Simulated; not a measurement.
This input was run:

```
crystal:
  lattice:
    - [0.0, 3.84123589, 0.0]
    - [1.92061794, -1.92061794, 6.23063493]
    - [-3.84123589, 0.0, 12.46126987]
  atoms:
    - { symbol: Sr, position: [0.1775, 0.355, 0.1775] }
    - { symbol: Sr, position: [0.6775, 0.355, 0.6775] }
    - { symbol: Sr, position: [0.3225, 0.645, 0.3225] }
    - { symbol: Sr, position: [0.8225, 0.645, 0.8225] }
    - { symbol: Ti, position: [0.0, 0.0, 0.0] }
    - { symbol: Ti, position: [0.5, 0.0, 0.5] }
    - { symbol: O, position: [0.0, 0.0, 0.5] }
    - { symbol: O, position: [0.5, 0.0, 0.0] }
    - { symbol: O, position: [0.25, 0.5, 0.75] }
    - { symbol: O, position: [0.75, 0.5, 0.25] }
    - { symbol: O, position: [0.076, 0.152, 0.076] }
    - { symbol: O, position: [0.576, 0.152, 0.576] }
    - { symbol: O, position: [0.424, 0.848, 0.424] }
    - { symbol: O, position: [0.924, 0.848, 0.924] }
  symmetry: { tolerance: 0.0003 }
kpoints:
  mp_grid: { grid: [6, 6, 3], shift: [0, 0, 0] }
  band_path:
    path:
      - [0.0, 0.0, 0.0]
      - [0.5, 0.0, -0.5]
      - [0.5, 0.25, 0.0]
      - [0.0, 0.5, 0.0]
      - [0.0, 0.0, 0.0]
      - [0.0, 0.5, 1.0]
      - [0.0, 0.72624487, 0.54751025]
      - [0.0, 0.27375513, -0.54751026]
      - [0.0, 0.0, 0.0]
      - [0.5, 0.0, -0.5]
      - [0.45248975, 0.04751025, -0.54751026]
    npoints: 6
magnetization:
  spin_polarized: false
scf:
  occupations: { method: fermi_dirac }
  lower_state_search: "off"
  max_iter: 200
hamiltonian:
  pseudopotentials: { kind: paw }
  xc: pbe
  hubbard:
    projectors: all-electron-ortho-atomic
    sites: [{ species: Ti, l: d, u_eff: 2.98 }]
basis:
  ecutwfc: 420
  fft_grid_basis: typed
output:
  forces: true
  stress: true
  eigenvalues: true
  bader: true
  populations: true
  elf: true
  write_potential: true
  volumetric_format: npy
  dos:
    e_range: [-12, 8]
    de: 0.05
    projected: { site_lists: { O: [O], Sr: [Sr], Ti: [Ti] } }
checkpoint:
  read: saved_state
```

What will the density of states look like?

There is a gap; over the k points computed it is 2.71 eV. By projected weight, the top eV of the valence band is O almost alone; the bottom eV of the conduction band is Ti almost alone. The upper group of valence states starts about 4.5 eV under the valence-band top (which lies at −1.4 eV on this axis), with a gap beneath it; it holds about 48 electrons a cell.

The atoms aren't at rest in this cell (largest force 2.2 eV/Å), so the relaxed material can differ. The cell is at 12 GPa in this functional.

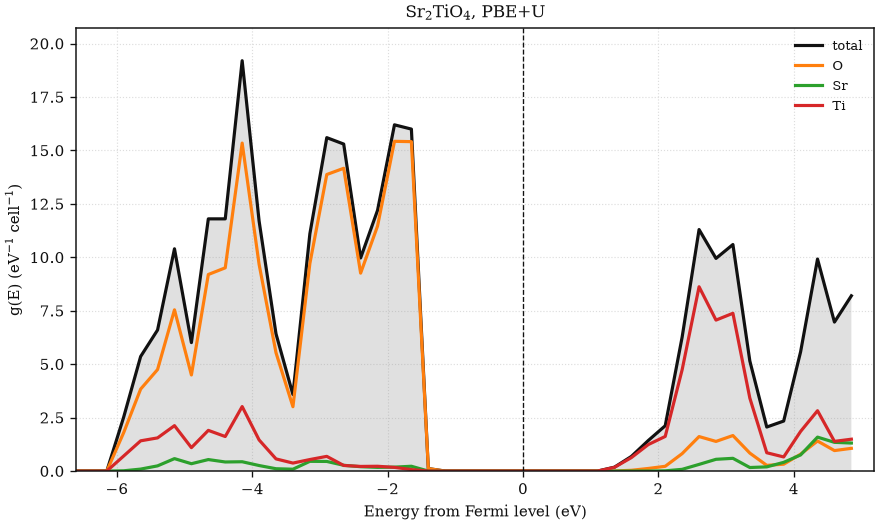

Density of states. Energies are counted from the Fermi level. The partial curves are projected on Löwdin-orthogonalised atomic shells.

Cost: the run behind this (14 atoms in its input) took 2.3 min on one thread (processor not recorded). The program was a development build.
